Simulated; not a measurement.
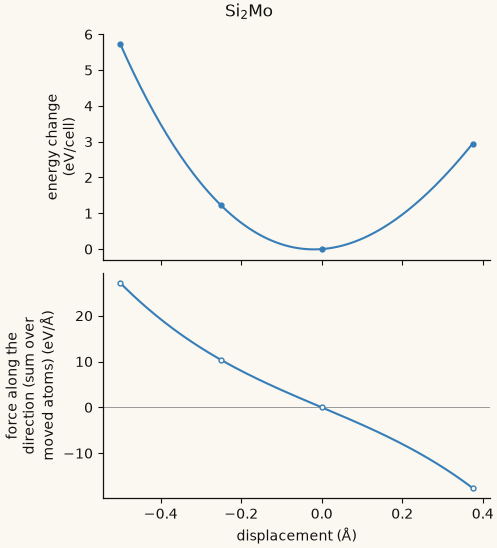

Plotted: energy change and force along the direction (sum over moved atoms) against displacement for Si₂Mo, space group P6_222 (No. 180).

Structure:
```xyz
9
Lattice="4.5840 0.0000 0.0000 -2.2920 3.9698 0.0000 0.0000 0.0000 6.5768" Properties=species:S:1:pos:R:3 pbc="T T T"
Si   -1.1653    3.3193    5.4807
Si    1.1267    0.6505    1.0961
Si    2.2920    2.6688    3.2884
Si    3.4573    0.6505    5.4807
Si    1.1653    3.3193    1.0961
Si    0.0000    1.3010    3.2884
Mo    2.2920    0.0000    3.2884
Mo   -1.1460    1.9849    1.0961
Mo    1.1460    1.9849    5.4807
```

Computed with an electronic-structure code: all atoms of one element of a crystal moved along a line, all else fixed, by plane-wave density functional theory with PAW datasets, free energies less that of the undisturbed cell; scalar-relativistic. Level: r2SCAN, no spin polarisation.

```
       setting                              value
   wave cutoff                             500 eV
        k mesh                            12×12×6
   occupations                           Gaussian
smearing width                            0.03 eV
       k shift             (0, 0, 0) (mesh steps)
         start                            relaxed
 moved element                                 Si
     direction  (0, 0, 1) (Cartesian unit vector)
```

> Does the undistorted structure sit at the bottom of the curve?

Yes: the energy rises on both sides of the starting structure, which is therefore a minimum along this path.

> What does the force along the direction (sum over moved atoms) do across the range?

It falls from 27.1 eV/Å at displacement −0.500 Å to −17.6 eV/Å at 0.375 Å, and changes sign near 0.00 Å.

Cost: 4 of the runs behind this (r2SCAN single point; inputs of 9 atoms) took 55 to 88 s of wall time each, on 2 threads of Intel Xeon at 2.5 GHz (Skylake/Cascade Lake). Launch command: `dft run input.yaml --threads 2 --pin off --max-ram 5120MiB --backend cpu --events-out ev --progress --plain --runs-dir out`. The hosts were shared with other jobs. The program was a development build.
